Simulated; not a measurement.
Scan of the plane-wave cutoff (density cutoff scaled with it).
In (I4/mmm, 1 atom in the cell); the program, DFT, PBE, PAW with the program's default frozen-core files, scalar-relativistic; 17×17×17 k-mesh, Fermi–Dirac smearing of 0.03 eV.
ΔE is the free energy less its value at the largest setting, 800 eV.
Dashed lines or grey bands mark the tolerance: 1 meV/atom.
Values: 250 eV, 300 eV, 500 eV, 600 eV and 800 eV.

> How do the results converge (to 1 meV/atom)?

The free energy is within 1 meV/atom of the largest setting's value from 500 eV on. It is off by 920 meV/atom at 250 eV and 69 meV/atom at 300 eV (always above it). The smaller bases give higher energies, which fall towards the limit as the basis grows.

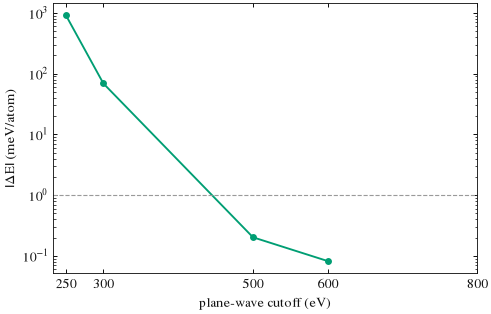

Timing: 5 timed runs behind this needed 2.6 to 8 s of wall time each (median 4.7 s), on one thread (processor not recorded). The program was a development build.
